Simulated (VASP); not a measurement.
# A series of single points on KI

System: KI (2 atoms in the cell).
Method: Kohn-Sham DFT of a periodic cell, PBEsol, VASP PAW PBE potentials, recommended, no spin polarisation (VASP 6.6.1).

The 7 runs differ only in the geometry, by an even scaling of the cell at fixed fractional positions. The structure derives from an entry of the Crystallography Open Database.

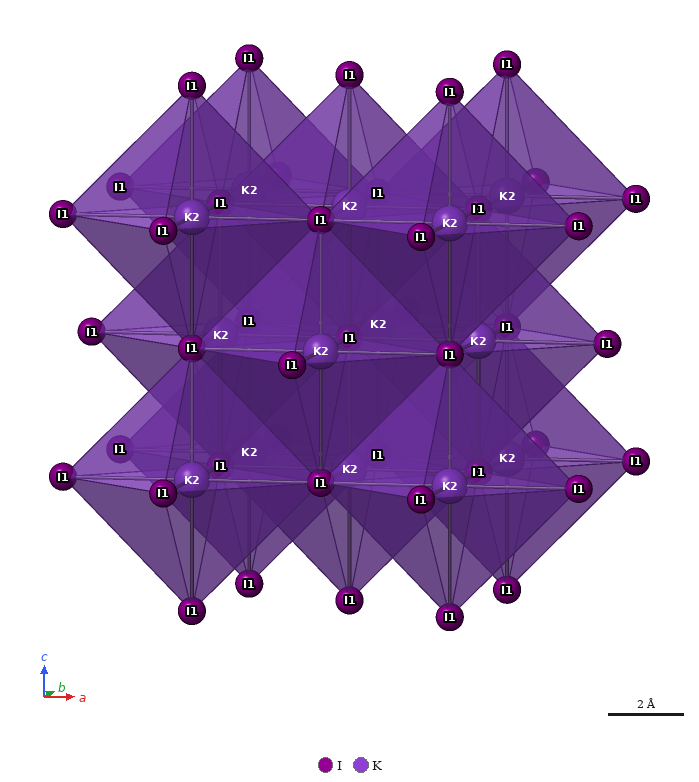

Figure 1. The structure of run 4 (polyhedral view of the cell 4 times as large as that of the calculation, set on its symmetry axes, seen slightly off an axis; polyhedra are completed across the faces of the cell; atoms are numbered from 1 in the order of the input).

**INCAR of run 4**
```
SYSTEM = KI
PREC = Accurate ; ENCUT = 520
EDIFF = 1E-7 ; ISMEAR = -1
SIGMA = 0.05 ; LREAL = .False.
LASPH = .True. ; NELM = 100
ALGO = Normal ; ISIF = 2
LWAVE = .False. ; LCHARG = .True.
GGA = PS ; LELF = .True.
LVHAR = .True. ; NBANDS = 15
```

**KPOINTS of run 4**
```
Automatic mesh
0
Gamma
  7 7 7
  0 0 0
```

**POSCAR of run 4**
```
KI
1.0
    0.0000000000      3.5327750000      3.5327750000
    3.5327750000      0.0000000000      3.5327750000
    3.5327750000      3.5327750000      0.0000000000
I K
1 1
Direct
    0.5000000000      0.5000000000      0.5000000000
    0.0000000000      0.0000000000      0.0000000000
```

Command:
```bash
cat potpaw_PBE.64/I/POTCAR potpaw_PBE.64/K_sv/POTCAR > POTCAR
mpirun -np 1 vasp_std > vasp.out
```

Lattice vectors (Å) and fractional positions of run 4:
```
   0.000000    3.532775    3.532775
   3.532775    0.000000    3.532775
   3.532775    3.532775    0.000000
I   0.500000  0.500000  0.500000
K   0.000000  0.000000  0.000000
```

Run 5 has the same physical settings and fractional positions; its lattice vectors (Å) are:
```
   0.000000    3.556172    3.556172
   3.556172    0.000000    3.556172
   3.556172    3.556172    0.000000
```

**Results, with one run withheld**

```tsv
run	volume per atom (Å³)	free energy per atom, from the lowest run given (meV)	pressure (GPa)	gap on the mesh (eV)
1	41.445	2.85	0.54	3.95
2	42.327	0.66	0.24	3.90
3	43.209	0.00	−0.02	3.86
4	44.091	0.70	−0.25	3.81
5	44.973	?	?	?
6	45.854	5.58	−0.65	3.73
7	46.736	9.49	−0.80	3.70
```

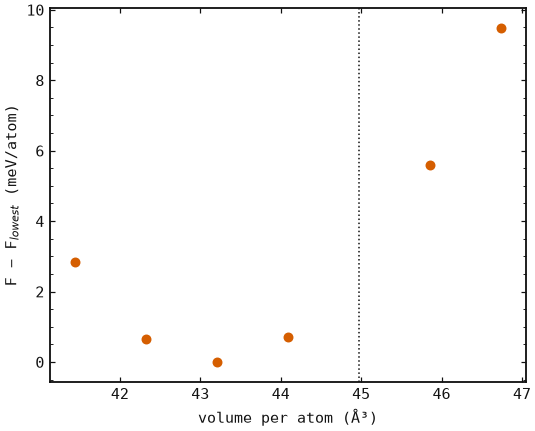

Figure 2. Free energy per atom of the runs given; the dotted line marks run 5.

Estimate the energy of run 5 from the others.

A cubic polynomial in V^(−2/3) (the Birch–Murnaghan form), fitted to the 6 runs given, misses them by under 0.01 meV per atom. With x = V^(−2/3) − 0.08038 Å⁻², it reads F = 0.42089 − 964.27 x + 5.4847e+05 x² + 3.2984e+06 x³ (meV per atom). At run 5 it gives 2.61 meV per atom, and the run itself gives 2.61. The slope of the fit gives a pressure −dF/dV of −0.45 GPa there, and the run prints −0.46 GPa. The fit has its minimum at 43.176 Å³ per atom, where V d²F/dV² gives 12.1 GPa: the bulk modulus at this level, since symmetry fixes the shape and the positions. The gap on the mesh goes, without turning, from 3.95 eV in run 1 to 3.70 eV in run 7; run 5 has 3.77 eV. These are gaps of this functional on this mesh, which can miss the band edges; they aren't the measured gap.

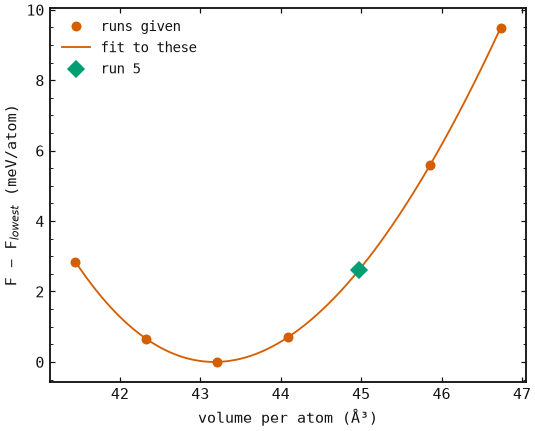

Figure 3. The fit and the withheld run.

**OSZICAR and lines of OUTCAR (run 5)**
```
N       E                     dE             d eps       ncg     rms          rms(c)
DAV:   1     0.892730071599E+02    0.89273E+02   -0.64711E+03   600   0.898E+02
DAV:   2    -0.500285713322E-01   -0.89323E+02   -0.82657E+02   775   0.209E+02
DAV:   3    -0.560565714466E+01   -0.55556E+01   -0.55283E+01   819   0.459E+01
DAV:   4    -0.589764936088E+01   -0.29199E+00   -0.29193E+00  1029   0.908E+00
DAV:   5    -0.589941611034E+01   -0.17667E-02   -0.17667E-02   818   0.774E-01    0.281E+00
DAV:   6    -0.581366082738E+01    0.85755E-01   -0.90170E-02   775   0.196E+00    0.201E+00
DAV:   7    -0.580611669042E+01    0.75441E-02   -0.10483E-01   796   0.172E+00    0.843E-01
DAV:   8    -0.581072358709E+01   -0.46069E-02   -0.13101E-02   663   0.830E-01    0.238E-01
DAV:   9    -0.581053253022E+01    0.19106E-03   -0.72484E-04   852   0.162E-01    0.814E-02
DAV:  10    -0.581081607625E+01   -0.28355E-03   -0.33939E-04   663   0.108E-01    0.429E-02
DAV:  11    -0.581081929202E+01   -0.32158E-05   -0.23916E-05   864   0.236E-02    0.132E-02
DAV:  12    -0.581082050839E+01   -0.12164E-05   -0.15635E-06   705   0.968E-03    0.104E-02
DAV:  13    -0.581082216077E+01   -0.16524E-05   -0.16869E-06   677   0.806E-03    0.265E-03
DAV:  14    -0.581082228738E+01   -0.12661E-06   -0.95206E-08   693   0.185E-03    0.122E-03
DAV:  15    -0.581082224542E+01    0.41962E-07   -0.28493E-08   538   0.106E-03
   1 F= -.58108222E+01 E0= -.58108222E+01  d E =-.107988E-10
[... from OUTCAR:]
  free energy    TOTEN  =        -5.81082225 eV
  energy without entropy =       -5.81082225  energy(sigma->0) =       -5.81082225
 E-fermi :   0.5334     XC(G=0):  -7.2613     alpha+bet : -6.7366
  free  energy   TOTEN  =        -5.8108222454 eV
  energy  without entropy=       -5.8108222454  energy(sigma->0) =       -5.81082225
```

Wall time of the runs with 2 atoms in the input: PBEsol equation of state (6 runs), 38 to 54 s each; PBEsol single point, 52 s. They ran on one MPI rank of Intel Xeon Platinum 8375C (Ice Lake). This isn't a like-for-like benchmark. The hosts were shared with other jobs.
